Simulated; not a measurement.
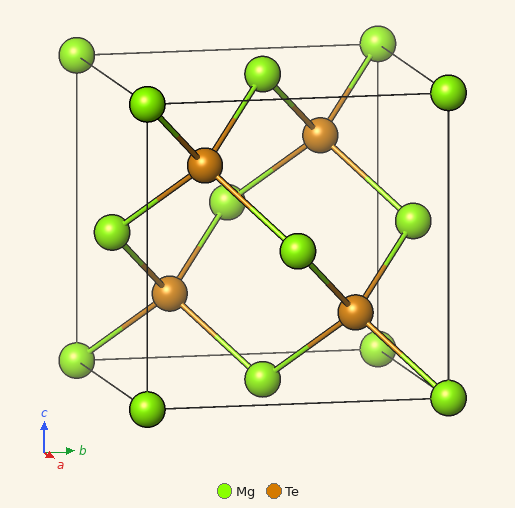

Crystal structure, ball-and-stick style, seen slightly off an axis. The conventional unit cell is outlined; an atom on or near a face, edge or corner is repeated at each equivalent position.

Treated as bonds: Mg–Te up to 3.53 Å (cut-off distances).

Q: Formula?

A: MgTe. The cell holds 4 Mg, 4 Te, counting shared atoms by their share.

Q: Which prototype does it follow?

A: Zinc blende (sphalerite type).

Q: To which atoms is each Te bonded?

A: Each Te has four Mg in a tetrahedral arrangement.

Q: Is the bonded network molecular, chain-like, layered or three-dimensional?

A: The bonds build a three-dimensional framework.

The structure comes from a structure listed in the Materials Project. The atoms were relaxed in a fixed cell with DFT PBE, scalar-relativistic, plane waves, PAW.

Time and hardware: the PBE relaxation behind this (2 atoms in its input) took 1.9 s (wall time) on one thread (processor not recorded). The program was a development build.
